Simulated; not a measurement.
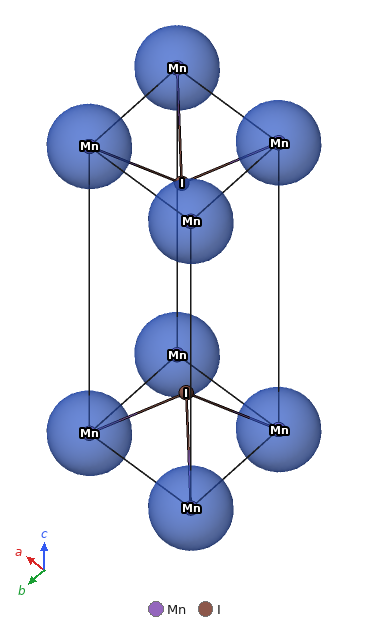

MnI2. Isosurfaces of the magnetisation density (up minus down) at +0.2 (blue) and −0.2 e/Å³ (red), seen at an oblique angle. Sticks mark near contacts.

Space group P-3m1; changed on purpose from its base cell (equal strain along all axes, cell held, atoms relaxed: +2.0 %); spin-polarised.

The calculation used an electronic-structure code, DFT r2SCAN, scalar-relativistic, plane waves, PAW.

```
CELL_PARAMETERS angstrom
4.24174 0.00000 0.00000
-2.12087 3.67346 0.00000
0.00000 0.00000 7.27107
ATOMIC_POSITIONS crystal
Mn 0.00000 0.00000 0.00000
I 0.33333 0.66667 0.22412
I 0.66667 0.33333 0.77588
```

Which atoms carry the moments, and with what signs?

Answer. The largest spin moments sit on Mn: +4.6 μB in one cell of 3 atoms, with smaller moments on other sites: I (up to +0.08 μB): parallel main moments, as the calculation's own cell holds one site of this kind. The cell of the calculation (3 atoms) carries 5.0 μB of net spin moment. Only one sign reaches the isovalue.

The r2SCAN relaxation behind this (3 atoms in its input) took 1.9 min (wall time) on one thread of Arm Neoverse V2, with a peak memory of 0.8 GiB. The host was shared with other jobs. The program was a development build.
